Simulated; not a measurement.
**Two runs on ScF3**

System: ScF3 (Pm-3m, 4 atoms in the cell).
Method of the first run: DFT PBEsol, scalar-relativistic, plane waves, PAW, no spin polarisation.

The structure derives from an entry of the Crystallography Open Database. Text and figures count atoms from 1; the logs count them from 0 in places.

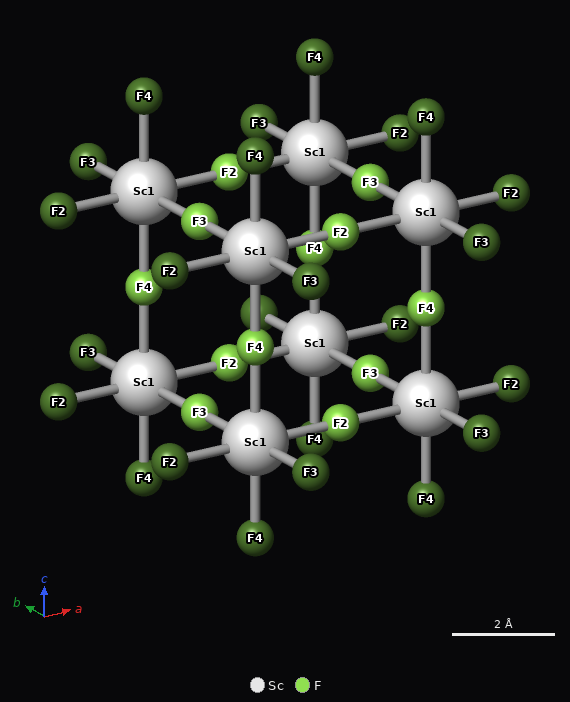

Figure 1. The structure (ball-and-stick view of the cell of the calculation, seen at an oblique angle; neighbours outside the cell are drawn fainter; atoms are numbered from 1 in the order of the input). Near neighbours in the crystal (not all of them lie inside the picture): Sc has 6 F at 2.00 Å; F has 2 Sc at 2.00 Å.

**The input, the first run**
```yaml
crystal:
  lattice:
    - [4.0075146865, 0.0, 0.0]
    - [0.0, 4.0075146865, 0.0]
    - [0.0, 0.0, 4.0075146865]
  atoms:
    - { symbol: Sc, position: [0.0, 0.0, 0.0] }
    - { symbol: F, position: [0.5, 0.0, 0.0] }
    - { symbol: F, position: [0.0, 0.5, 0.0] }
    - { symbol: F, position: [0.0, 0.0, 0.5] }
basis:
  ecutwfc: 420
kpoints:
  mp_grid: { grid: [6, 6, 6] }
hamiltonian:
  xc: pbesol
scf:
  occupations: { method: gaussian, width: 0.02 }
output:
  forces: true
  stress: true
  eigenvalues: true
```

Hardware: 1 thread of an x86-64 CPU, shared host.

**Output, shortened to warnings, some set-up lines, iterations and results (the first run)**
```
Basis set: ecut = 420 eV, 1237 PW (Γ), exchange–correlation on 54×54×54 points (8 copies of the dense FFT grid, shifted against one another)
Symmetry: 48 space group operations
k-points: 20 of 216
Initial density: superposition of atomic densities (neutral atoms: chi_scale 0, normalization atom), corrected by the library's trained network
[...]
SCF iter   1: F=—  HF=-4520.210197 eV  |F-HF|=—  |Δ(HF+E_count)|=         —  Δρ=1.27e-2  dr2=6.41e-2  ethr=1.77e-3  ⟨swp⟩=6.0  Hψ=1789  notcnv=0
SCF iter   2: F=—  HF=-4520.193437 eV  |F-HF|=—  |Δ(HF+E_count)|=   1.68e-2  Δρ=3.09e-3  dr2=3.28e-3  ethr=2.00e-4  ⟨swp⟩=2.0  Hψ=822  notcnv=0
SCF iter   3: F=—  HF=-4520.192601 eV  |F-HF|=—  |Δ(HF+E_count)|=   8.36e-4  Δρ=8.22e-4  dr2=2.70e-4  ethr=1.02e-5  ⟨swp⟩=2.0  Hψ=664  notcnv=0
SCF iter   4: F=—  HF=-4520.192634 eV  |F-HF|=—  |Δ(HF+E_count)|=   3.22e-5  Δρ=1.69e-4  dr2=1.50e-5  ethr=8.43e-7  ⟨swp⟩=2.0  Hψ=799  notcnv=0
SCF iter   5: F=—  HF=-4520.192476 eV  |F-HF|=—  |Δ(HF+E_count)|=   1.57e-4  Δρ=3.57e-5  dr2=5.03e-7  ethr=4.70e-8  ⟨swp⟩=2.0  Hψ=686  notcnv=0
SCF iter   6: F=-4520.192477 eV  HF=-4520.192477 eV  |F-HF|=6.28e-8  |Δ(HF+E_count)|=   3.93e-7  Δρ=7.01e-6  dr2=6.75e-8  ethr=3.13e-10  ⟨swp⟩=5.0  Hψ=1760  notcnv=0
SCF 1 converged in 6 iterations: F = -4520.192477 eV  dr2 = 6.75e-8
SCF converged after 6 iterations
Free energy (F): -4520.192477 eV
Harris-Foulkes:  -4520.192477 eV  (|F-HF|=6.28e-8)
Internal energy: -4520.192477 eV  (E = F + TS)
E sigma→0 (E₀):  -4520.192477 eV
Fermi energy:    2.889429 eV
--- Per-component energies (eV) ---
  E_band       = -388.984856
  E_kinetic    = 880.819415
  E_local      = -3366.671777  (includes V_loc(G=0)·N_el)
  E_nonlocal   = 299.378462
  E_hartree    = 1270.975977
  E_xc         = -340.189520
  E_vxc        = -433.960972  (∫ρ·V_xc dr)
  E_paw        = -1511.344910  (= ΣΔE_a)
  E_vpaw       = -310.494944  (= ΣTr[D̂ρ^β])
  E_aug_tail   = 0.006171  (compensation charges beyond the density's cutoff)
  E_ewald      = -1753.422647
  E_core_change = 0.256353  (= ΣΔE_core)
  E_smearing   = -0.000000  (= −TS)
  E_closure    = 0.000000  (closes the sum)
  Σ components = -4520.192477   (vs F -4520.192477, Δ=0.00e0)
--- Forces (eV/Å), atoms counted from 1 ---
  atom   1  Sc    -0.00000000     0.00000000     0.00000000
  atom   2  F      0.00000000    -0.00000000     0.00000000
  atom   3  F      0.00000000     0.00000000     0.00000000
  atom   4  F      0.00000000     0.00000000    -0.00000000
  max |Σ_I F_I| component: 3.00e-29 eV/Å
--- Stress (GPa, compression-positive) ---
        0.950202       0.000000       0.000000
        0.000000       0.950202       0.000000
        0.000000       0.000000       0.950202
  P = ⅓ Tr σ = 0.9502 GPa (9.502 kbar)
```

The input of the second run differs as follows (lines with − go, lines with + come):
```diff
-    - [4.0075146865, 0.0, 0.0]
-    - [0.0, 4.0075146865, 0.0]
-    - [0.0, 0.0, 4.0075146865]
+    - [3.9632172385, 0.080249, 0.0298125035]
+    - [0.080249, 3.917595682, -0.0001203735]
+    - [0.0298125035, -0.0001203735, 3.950176776]
-    - { symbol: Sc, position: [0.0, 0.0, 0.0] }
-    - { symbol: F, position: [0.5, 0.0, 0.0] }
-    - { symbol: F, position: [0.0, 0.5, 0.0] }
-    - { symbol: F, position: [0.0, 0.0, 0.5] }
+    - { symbol: Sc, position: [0.0030056449, 8.47363e-05, -0.0012710439] }
+    - { symbol: F, position: [0.4957631871, 0.0032449002, -0.0024573515] }
+    - { symbol: F, position: [0.0041470922, 0.5067066256, 0.0019489339] }
+    - { symbol: F, position: [-0.0029159242, -0.0100387544, 0.5017794614] }
```

Predict how the results change.

With the same functional and potentials, the second run lies 22.9 meV per atom higher. The gap on the mesh goes from 6.31 to 6.52 eV. The pressure goes from 0.95 to 6.48 GPa. The largest force goes from 0.000 to 0.486 eV/Å. The volume per atom goes from 16.09 to 15.33 Å³. The SCF takes 7 iterations against 6. The irreducible k-points go from 20 to 112. The plane waves at Γ go from 1237 to 1211.

**Output, shortened to warnings, some set-up lines, iterations and results (the second run)**
```
Basis set: ecut = 420 eV, 1211 PW (Γ), exchange–correlation on 54×54×54 points (8 copies of the dense FFT grid, shifted against one another)
Symmetry: 1 space group operations
k-points: 112 of 216 (time reversal used)
Initial density: superposition of atomic densities (neutral atoms: chi_scale 0, normalization atom), corrected by the library's trained network
[...]
SCF iter   1: F=—  HF=-4520.119245 eV  |F-HF|=—  |Δ(HF+E_count)|=         —  Δρ=1.32e-2  dr2=6.51e-2  ethr=1.77e-3  ⟨swp⟩=6.0  Hψ=10055  notcnv=0
SCF iter   2: F=—  HF=-4520.101879 eV  |F-HF|=—  |Δ(HF+E_count)|=   1.74e-2  Δρ=3.03e-3  dr2=2.81e-3  ethr=2.04e-4  ⟨swp⟩=2.0  Hψ=4591  notcnv=0
SCF iter   3: F=—  HF=-4520.101175 eV  |F-HF|=—  |Δ(HF+E_count)|=   7.04e-4  Δρ=8.67e-4  dr2=2.72e-4  ethr=8.77e-6  ⟨swp⟩=2.2  Hψ=3720  notcnv=0
SCF iter   4: F=—  HF=-4520.101206 eV  |F-HF|=—  |Δ(HF+E_count)|=   3.12e-5  Δρ=1.67e-4  dr2=1.50e-5  ethr=8.51e-7  ⟨swp⟩=2.1  Hψ=4485  notcnv=0  defer=1
SCF iter   5: F=—  HF=-4520.100804 eV  |F-HF|=—  |Δ(HF+E_count)|=   4.03e-4  Δρ=6.09e-5  dr2=1.38e-6  ethr=4.67e-8  ⟨swp⟩=2.0  Hψ=3861  notcnv=0
SCF iter   6: F=—  HF=-4520.100804 eV  |F-HF|=—  |Δ(HF+E_count)|=   1.38e-7  Δρ=2.69e-5  dr2=3.30e-7  ethr=4.31e-9  ⟨swp⟩=2.0  Hψ=3540  notcnv=0
SCF iter   7: F=-4520.100804 eV  HF=-4520.100804 eV  |F-HF|=2.78e-8  |Δ(HF+E_count)|=   1.59e-7  Δρ=7.07e-6  dr2=4.45e-8  ethr=3.13e-10  ⟨swp⟩=5.0  Hψ=8327  notcnv=0
SCF 1 converged in 7 iterations: F = -4520.100804 eV  dr2 = 4.45e-8
SCF converged after 7 iterations
Free energy (F): -4520.100804 eV
Harris-Foulkes:  -4520.100804 eV  (|F-HF|=2.78e-8)
Internal energy: -4520.100804 eV  (E = F + TS)
E sigma→0 (E₀):  -4520.100804 eV
Fermi energy:    3.416665 eV
--- Per-component energies (eV) ---
  E_band       = -375.394933
  E_kinetic    = 883.896020
  E_local      = -3325.331115  (includes V_loc(G=0)·N_el)
  E_nonlocal   = 300.001224
  E_hartree    = 1256.081909
  E_xc         = -340.888651
  E_vxc        = -434.917482  (∫ρ·V_xc dr)
  E_paw        = -1511.927319  (= ΣΔE_a)
  E_vpaw       = -311.201663  (= ΣTr[D̂ρ^β])
  E_aug_tail   = 0.006106  (compensation charges beyond the density's cutoff)
  E_ewald      = -1782.195331
  E_core_change = 0.256353  (= ΣΔE_core)
  E_smearing   = -0.000000  (= −TS)
  E_closure    = 0.000000  (closes the sum)
  Σ components = -4520.100804   (vs F -4520.100804, Δ=0.00e0)
--- Forces (eV/Å), atoms counted from 1 ---
  atom   1  Sc    -0.29977192     0.34947229     0.12816709
  atom   2  F      0.37260316     0.04169076     0.02331872
  atom   3  F     -0.05279580    -0.48314687     0.01128301
  atom   4  F     -0.02004687     0.09199564    -0.16276312
  max |Σ_I F_I| component: 1.18e-5 eV/Å
--- Stress (GPa, compression-positive) ---
        5.111487      -0.602041      -0.232601
       -0.602041       8.454934      -0.007126
       -0.232601      -0.007126       5.861825
  P = ⅓ Tr σ = 6.4761 GPa (64.761 kbar)
```

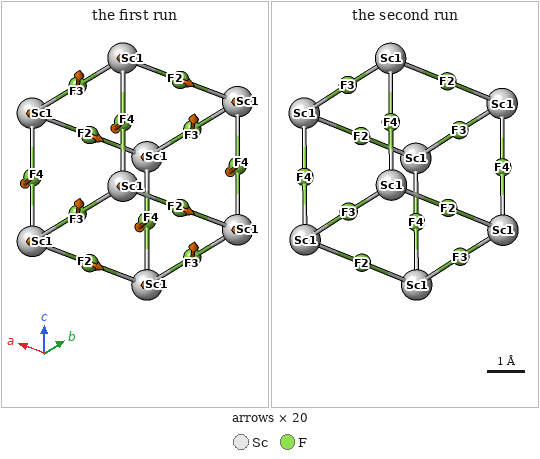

Figure 2. The two input geometries at one scale (ball-and-stick view of the cell of the calculation, seen at an oblique angle). The orange arrows on the first give the shifts of the atoms relative to the cell, with their mean removed, magnified 20 times. F4 moves most relative to the cell: 0.042 Å. By element the largest moves are F 0.042 Å, Sc 0.013 Å. (The mean shift of all atoms is removed.) The volume changes by −4.8 %, with a 4.008 → 3.964 Å (−1.1 %), b 4.008 → 3.918 Å (−2.2 %), c 4.008 → 3.950 Å (−1.4 %), β 90.0° → 89.1°, γ 90.0° → 87.7°. Among the contacts that change: Sc1–F3 2.004 → 1.933 Å, Sc1–F2 2.004 → 1.954 Å, Sc1–F4 2.004 → 1.964 Å.

**The two runs side by side**

```csv
quantity,the first run,the second run
outcome,converged,converged
free energy per atom (eV),−1130.0481,−1130.0252
gap on the mesh (eV),6.31,6.52
pressure (GPa),0.95,6.48
volume per atom (Å³),16.09,15.33
largest force (eV/Å),0.000,0.486
SCF iterations,6,7
irreducible k-points,20,112
plane waves at Γ,1237,1211
wall time (shared host),1.6 s,11 s
```

For the second run: The cell is under a pressure of 6.5 GPa at this level, so it is not at its volume of zero pressure.
